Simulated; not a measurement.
## What a change does: single-point calculation on Ti$_{2}$O$_{3}$

System: Ti$_{2}$O$_{3}$ (R-3c, 10 atoms in the cell).
Method of run 1: DFT PBE, scalar-relativistic, plane waves, PAW, no spin polarisation.

The structure derives from an entry of the Crystallography Open Database. Text and figures count atoms from 1; the logs count them from 0 in places.

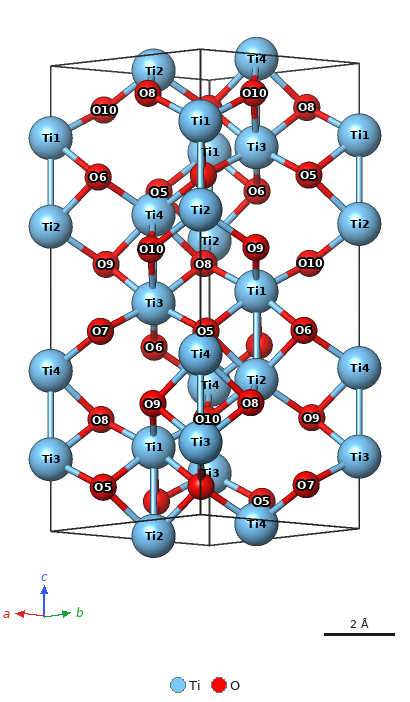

The structure (ball-and-stick view of the cell 3 times as large as that of the calculation, set on its symmetry axes, seen at an oblique angle; atoms are numbered from 1 in the order of the input).

### The input, run 1
```yaml
crystal:
  lattice:
    - [2.5745011249, 1.4863889175, 4.54733]
    - [-2.5745011249, 1.4863889175, 4.54733]
    - [0.0, -2.972777835, 4.54733]
  atoms:
    - { symbol: Ti, position: [0.845, 0.845, 0.845] }
    - { symbol: Ti, position: [0.655, 0.655, 0.655] }
    - { symbol: Ti, position: [0.155, 0.155, 0.155] }
    - { symbol: Ti, position: [0.345, 0.345, 0.345] }
    - { symbol: O, position: [0.067, 0.433, 0.75] }
    - { symbol: O, position: [0.75, 0.067, 0.433] }
    - { symbol: O, position: [0.433, 0.75, 0.067] }
    - { symbol: O, position: [0.933, 0.567, 0.25] }
    - { symbol: O, position: [0.25, 0.933, 0.567] }
    - { symbol: O, position: [0.567, 0.25, 0.933] }
basis:
  ecutwfc: 420
kpoints:
  mp_grid: { grid: [12, 12, 12] }
hamiltonian:
  xc: pbe
scf:
  occupations: { method: gaussian, width: 0.1 }
output:
  forces: true
  stress: true
  eigenvalues: true
  populations: true
```

Launched with:
```bash
dft run input.yaml --threads 2 --pin off --max-ram 5120MiB --backend cpu --events-out ev --progress --plain --runs-dir out
```

Hardware: 2 threads of Intel Xeon @ 2.70GHz, 189 GiB of memory available, shared host.

### Output, shortened to warnings, some set-up lines, iterations and results (run 1)
```
Basis set: ecut = 420 eV, 2019 PW (Γ), exchange–correlation on 80×80×80 points (8 copies of the dense FFT grid, shifted against one another)
Symmetry: 12 space group operations
k-points: 189 of 1728
Initial density: superposition of atomic densities (neutral atoms: chi_scale 0, normalization atom), corrected by the library's trained network
[...]
SCF iter   1: F=—  HF=-13417.288353 eV  |F-HF|=—  |Δ(HF+E_count)|=         —  Δρ=4.88e-3  dr2=9.40e-3  ethr=1.77e-3  ⟨swp⟩=4.4  Hψ=35857  notcnv=0
SCF iter   2: F=—  HF=-13417.291130 eV  |F-HF|=—  |Δ(HF+E_count)|=   2.78e-3  Δρ=1.43e-3  dr2=1.26e-3  ethr=1.12e-5  ⟨swp⟩=2.1  Hψ=19497  notcnv=0  defer=17
SCF iter   3: F=—  HF=-13417.290710 eV  |F-HF|=—  |Δ(HF+E_count)|=   4.21e-4  Δρ=5.25e-4  dr2=2.27e-4  ethr=1.50e-6  ⟨swp⟩=2.0  Hψ=17567  notcnv=0  defer=17
SCF iter   4: F=—  HF=-13417.290623 eV  |F-HF|=—  |Δ(HF+E_count)|=   8.70e-5  Δρ=1.31e-4  dr2=1.16e-5  ethr=2.70e-7  ⟨swp⟩=2.0  Hψ=16695  notcnv=0  defer=17
SCF iter   5: F=—  HF=-13417.290617 eV  |F-HF|=—  |Δ(HF+E_count)|=   5.44e-6  Δρ=2.14e-5  dr2=2.72e-7  ethr=1.38e-8  ⟨swp⟩=2.0  Hψ=17110  notcnv=0  defer=17
SCF iter   6: F=-13417.290617 eV  HF=-13417.290617 eV  |F-HF|=5.16e-8  |Δ(HF+E_count)|=   2.60e-8  Δρ=8.72e-6  dr2=6.51e-8  ethr=1.19e-10  ⟨swp⟩=11.0  Hψ=40590  notcnv=0
SCF 1 converged in 6 iterations: F = -13417.290617 eV  dr2 = 6.51e-8
SCF converged after 6 iterations
Free energy (F): -13417.290617 eV
Harris-Foulkes:  -13417.290617 eV  (|F-HF|=5.16e-8)
Internal energy: -13417.276951 eV  (E = F + TS)
E sigma→0 (E₀):  -13417.283784 eV
Entropy (-TS):   -0.013666 eV (-1.367 meV/atom)
Fermi energy:    13.422629 eV
--- Per-component energies (eV) ---
  E_band       = -630.206431
  E_kinetic    = 2149.040960
  E_local      = -5197.533192  (includes V_loc(G=0)·N_el)
  E_nonlocal   = 313.154049
  E_hartree    = 2028.522263
  E_xc         = -837.532624
  E_vxc        = -1059.605530  (∫ρ·V_xc dr)
  E_paw        = -5136.040114  (= ΣΔE_a)
  E_vpaw       = -892.323466  (= ΣTr[D̂ρ^β])
  E_aug_tail   = 0.015138  (compensation charges beyond the density's cutoff)
  E_ewald      = -6736.903432
  E_smearing   = -0.013666  (= −TS)
  E_closure    = -0.000000  (closes the sum)
  Σ components = -13417.290617   (vs F -13417.290617, Δ=0.00e0)
--- Forces (eV/Å), atoms counted from 1 ---
  atom   1  Ti     0.00000000     0.00000000     0.06701378
  atom   2  Ti    -0.00000000    -0.00000000    -0.06701378
  atom   3  Ti    -0.00000000    -0.00000000    -0.06701378
  atom   4  Ti     0.00000000     0.00000000     0.06701378
  atom   5  O     -0.20521826    -0.00000000    -0.00000000
  atom   6  O      0.10260913    -0.17772423     0.00000000
  atom   7  O      0.10260913     0.17772423     0.00000000
  atom   8  O      0.20521826     0.00000000     0.00000000
  atom   9  O     -0.10260913     0.17772423    -0.00000000
  atom  10  O     -0.10260913    -0.17772423    -0.00000000
  max |Σ_I F_I| component: 2.78e-17 eV/Å
--- Stress (GPa, compression-positive) ---
       -0.762558      -0.000000      -0.000000
       -0.000000      -0.762558       0.000000
       -0.000000       0.000000       4.779774
  P = ⅓ Tr σ = 1.0849 GPa (10.849 kbar)
--- Löwdin populations: 10 sites ---
  site symbol       q [e]
     0     Ti     10.8777
     1     Ti     10.8777
     2     Ti     10.8777
     3     Ti     10.8777
     4      O      6.7007
     5      O      6.7007
     6      O      6.7007
     7      O      6.7007
     8      O      6.7007
     9      O      6.7007
  spilling = 0.003390 (of n_electrons = 84.000000)
```

The input of run 2 differs as follows (lines with − go, lines with + come):
```diff
-    - { symbol: Ti, position: [0.845, 0.845, 0.845] }
-    - { symbol: Ti, position: [0.655, 0.655, 0.655] }
-    - { symbol: Ti, position: [0.155, 0.155, 0.155] }
-    - { symbol: Ti, position: [0.345, 0.345, 0.345] }
+    - { symbol: Ti, position: [0.845, 0.845, 0.845], spin: 1.0 }
+    - { symbol: Ti, position: [0.655, 0.655, 0.655], spin: 1.0 }
+    - { symbol: Ti, position: [0.155, 0.155, 0.155], spin: 1.0 }
+    - { symbol: Ti, position: [0.345, 0.345, 0.345], spin: 1.0 }
-  mp_grid: { grid: [12, 12, 12] }
+  mp_grid: { grid: [6, 6, 6] }
+magnetization:
+  spin_polarized: true
```

Predict how the results change.

The energy is the same within 0.01 meV per atom. With spin allowed, the absolute moment of the cell comes to 0.00 μB. The SCF takes 11 iterations against 6. The irreducible k-points go from 189 to 32. On the same kind of shared host run 2 took about 0.61 times as long. The two runs start from different initial densities, which also moves the count.

### Output, shortened to warnings, some set-up lines, iterations and results (run 2)
```
WARN: the starting moments were not kept: the SCF closed with an absolute magnetisation of 1.4e-5 μB, where they sum to 4 μB in size (4 sites). That is at most 0.1 of that sum. Measured as dr2_m measures the in/out step, that magnetisation stands 1.7e-11 eV from none, at or under the dr2_threshold of 1.0e-7 eV: it is no larger than a step whose dr2_m would equal this threshold. The system may …
Basis set: ecut = 420 eV, 2019 PW (Γ), exchange–correlation on 80×80×80 points (8 copies of the dense FFT grid, shifted against one another)
Symmetry: 12 space group operations
k-points: 32 of 216
Initial density: superposition of atomic densities (chi_scale 0.1, normalization cell, long waves kept (reshape's long-wave potential 0.00 eV rms))
[...]
SCF iter   1: F=—  HF=-13417.324271 eV  |F-HF|=—  |Δ(HF+E_count)|=         —  Δρ=5.82e-2 (↑3.60e-2 ↓5.82e-2)  dr2=3.47e0  dr2_m=1.49e0  M=0.266 μB ∫|m|=0.703 μB  β_m=0.30  …
SCF iter   2: F=—  HF=-13417.475036 eV  |F-HF|=—  |Δ(HF+E_count)|=   1.51e-1  Δρ=4.26e-2 (↑2.76e-2 ↓4.26e-2)  dr2=2.23e0  dr2_m=7.98e-1  M=0.213 μB ∫|m|=0.561 μB  β_m=0.65  …
SCF iter   3: F=—  HF=-13417.285617 eV  |F-HF|=—  |Δ(HF+E_count)|=   1.89e-1  Δρ=5.08e-3 (↑4.97e-3 ↓5.08e-3)  dr2=1.81e-1  dr2_m=2.56e-3  M=0.013 μB ∫|m|=0.077 μB  β_m=0.82  …
SCF iter   4: F=—  HF=-13417.281084 eV  |F-HF|=—  |Δ(HF+E_count)|=   4.53e-3  Δρ=2.87e-3 (↑2.62e-3 ↓2.87e-3)  dr2=3.40e-2  dr2_m=6.44e-4  M=-0.007 μB ∫|m|=0.010 μB  β_m=0.88  …
SCF iter   5: F=—  HF=-13417.289199 eV  |F-HF|=—  |Δ(HF+E_count)|=   8.12e-3  Δρ=1.78e-3 (↑1.78e-3 ↓1.48e-3)  dr2=9.79e-3  dr2_m=4.89e-5  M=-0.005 μB ∫|m|=0.013 μB  β_m=0.78  …
SCF iter   6: F=—  HF=-13417.289802 eV  |F-HF|=—  |Δ(HF+E_count)|=   6.03e-4  Δρ=4.26e-4 (↑4.26e-4 ↓3.94e-4)  dr2=8.51e-4  dr2_m=2.44e-5  M=-0.003 μB ∫|m|=0.009 μB  β_m=0.89  …
SCF iter   7: F=—  HF=-13417.290504 eV  |F-HF|=—  |Δ(HF+E_count)|=   7.03e-4  Δρ=1.21e-4 (↑1.10e-4 ↓1.21e-4)  dr2=5.08e-5  dr2_m=3.64e-7  M=-0.000 μB ∫|m|=0.001 μB  β_m=0.95  …
SCF iter   8: F=—  HF=-13417.290560 eV  |F-HF|=—  |Δ(HF+E_count)|=   5.55e-5  Δρ=4.47e-5 (↑4.47e-5 ↓4.07e-5)  dr2=6.05e-6  dr2_m=7.90e-8  M=0.000 μB ∫|m|=0.000 μB  β_m=0.97  …
SCF iter   9: F=—  HF=-13417.290568 eV  |F-HF|=—  |Δ(HF+E_count)|=   7.86e-6  Δρ=9.38e-6 (↑7.85e-6 ↓9.38e-6)  dr2=2.12e-7  dr2_m=8.04e-9  M=0.000 μB ∫|m|=0.000 μB  β_m=0.99  …
SCF iter  10: F=—  HF=-13417.290568 eV  |F-HF|=—  |Δ(HF+E_count)|=   3.33e-7  Δρ=3.09e-6 (↑2.15e-6 ↓3.09e-6)  dr2=2.07e-8  dr2_m=4.98e-10  M=0.000 μB ∫|m|=0.000 μB  β_m=0.99  …
SCF iter  11: F=-13417.290568 eV  HF=-13417.290568 eV  |F-HF|=7.28e-12  |Δ(HF+E_count)|=   8.22e-9  Δρ=5.72e-7 (↑5.72e-7 ↓5.08e-7)  dr2=7.77e-10  dr2_m=1.86e-11  M=0.000 μB …
SCF 1 converged in 11 iterations: F = -13417.290568 eV  dr2 = 7.77e-10
WARN: the starting moments were not kept: the SCF closed with an absolute magnetisation of 1.4e-5 μB, where they sum to 4 μB in size (4 sites). That is at most 0.1 of that sum. Measured as dr2_m measures the in/out step, that magnetisation stands 1.7e-11 eV from none, at or under the dr2_threshold …
SCF converged after 11 iterations
Magnetization: 0.0000 μB (42.0000 up, 42.0000 down)
Absolute magnetization: 0.0000 μB (∫|ρ↑−ρ↓|, with the PAW one-centre terms)
Spin contamination: 0.0000 ħ² per cell (⟨S²⟩ above its minimum at these occupations)
Per-site moments (μB) at R_I (Å): [(1.0176519822652955e-6, 0.8304548260602136), (1.017651982349797e-6, 0.8304548260602138), (1.0176519823178528e-6, 0.8304548260602133), (1.0176519822510026e-6, 0.8304548260602134), (-5.196807435860101e-7, 0.8304548260602134), (-5.196807436292438e-7, …
Free energy (F): -13417.290568 eV
Harris-Foulkes:  -13417.290568 eV  (|F-HF|=7.28e-12)
Internal energy: -13417.276406 eV  (E = F + TS)
E sigma→0 (E₀):  -13417.283487 eV
Entropy (-TS):   -0.014162 eV (-1.416 meV/atom)
Fermi energy:    13.422744 eV
[...]
```

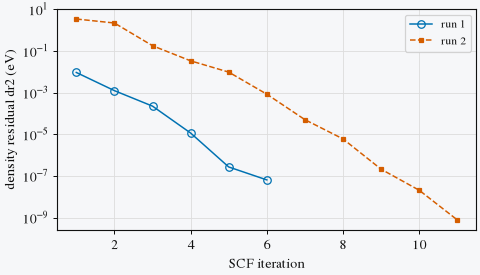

Convergence of the two runs: density residual dr2 against the SCF iteration. Run 1 takes 6 iterations in all, and run 2 takes 11.

### The two runs side by side

| quantity | run 1 | run 2 |
| --- | --- | --- |
| outcome | converged | converged |
| free energy per atom (eV) | −1341.7291 | −1341.7291 |
| energy per atom, smearing taken to zero (eV) | −1341.7284 | −1341.7283 |
| gap on the mesh (eV) | 0.00 | 0.00 |
| pressure (GPa) | 1.08 | 1.09 |
| largest force (eV/Å) | 0.205 | 0.204 |
| SCF iterations | 6 | 11 |
| irreducible k-points | 189 | 32 |
| plane waves at Γ | 2019 | 2019 |
| net moment of the cell (μB) | – | 0.00 |
| absolute moment of the cell (μB) | – | 0.00 |
| wall time (shared host) | 37 s | 22 s |

For run 2: Warnings: starting moments were lost or changed.
